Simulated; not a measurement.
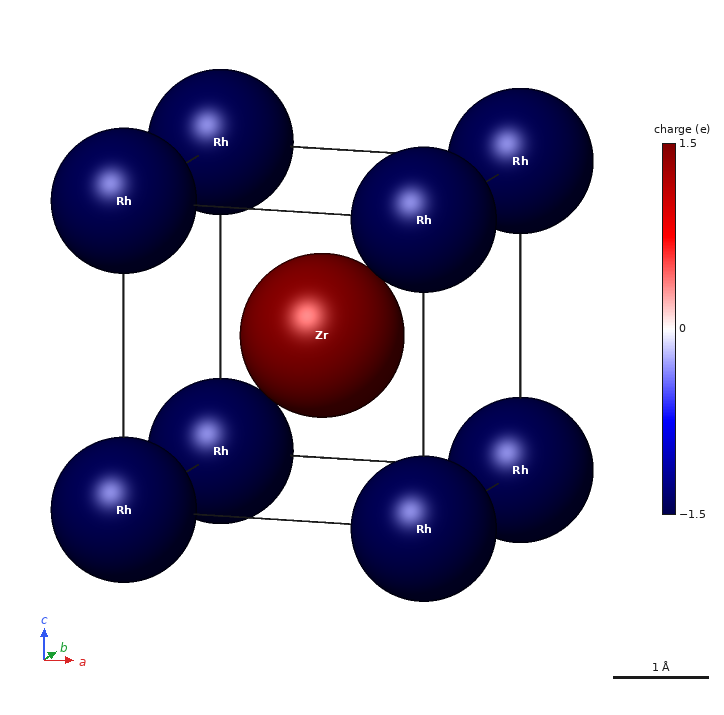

View slightly off an axis, drawn as a spheres-only model. The edges of the simulation cell are marked. The atoms of this ZrRh cell are coloured by their Bader charge.

Level of theory and settings: DFT, PAW plane waves, PBE, an energy cutoff of 420 eV, k-points on a 10×10×10 grid, Fermi-Dirac smearing of 0.1 eV, no spin polarisation.

Question: Give the charges by element.

Answer: Most positive: Zr; most negative: Rh. Charges: about Zr +1.4 e; Rh -1.4 e.

Provenance: a structure as deposited in the Crystallography Open Database, scaled to 108.1 % of the listed volume; not relaxed. A calculation with the program used it as input.

At this level of theory the cell isn't at rest (stretched, at -6 GPa), so its distances can differ from those at equilibrium, the more so the softer the solid.

Time and hardware: the run behind this (2 atoms in its input) took 9.3 s on one thread (processor not recorded). The program was a development build.
